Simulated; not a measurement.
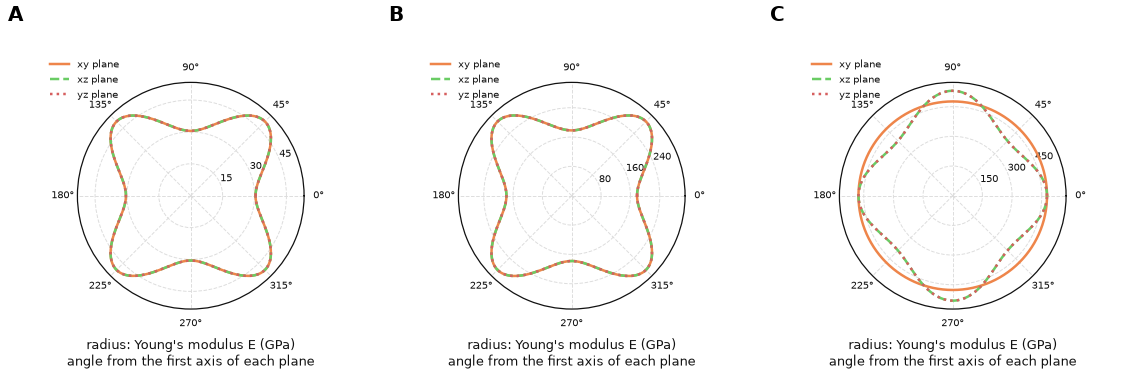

Each panel shows the Young's modulus as a function of direction in the xy, xz and yz planes for one of these solids: CdSe, F-43m (No. 216), 28.9 Å³/atom; GaN, F-43m (No. 216), 11.4 Å³/atom; SiC, P6_3mc (No. 186), 10.3 Å³/atom.

Computed with an electronic-structure code: plane-wave DFT, no spin polarisation; elastic constants in Voigt order on the axes of the given cell. Level: LDA.

Match the panels to the solids.

A is CdSe (E along x, y, z: 30.5, 30.5, 30.5 GPa); B is GaN (E along x, y, z: 178, 178, 178 GPa); C is SiC (E along x, y, z: 477, 477, 530 GPa).

For CdSe, limits of the calculation: cell stressed by over 3 GPa.

For GaN, limits of the calculation: cell stressed by over 3 GPa.

For SiC, limits of the calculation: cell stressed by over 3 GPa.

Time and hardware: 3 timed runs behind this (LDA elastic-constant; inputs of 2 to 4 atoms) needed 15 to 51 s of wall time each, on 2 threads of Intel Xeon at 2.5 GHz (Skylake/Cascade Lake). The hosts were shared, so the times are rough. The program was a development build.
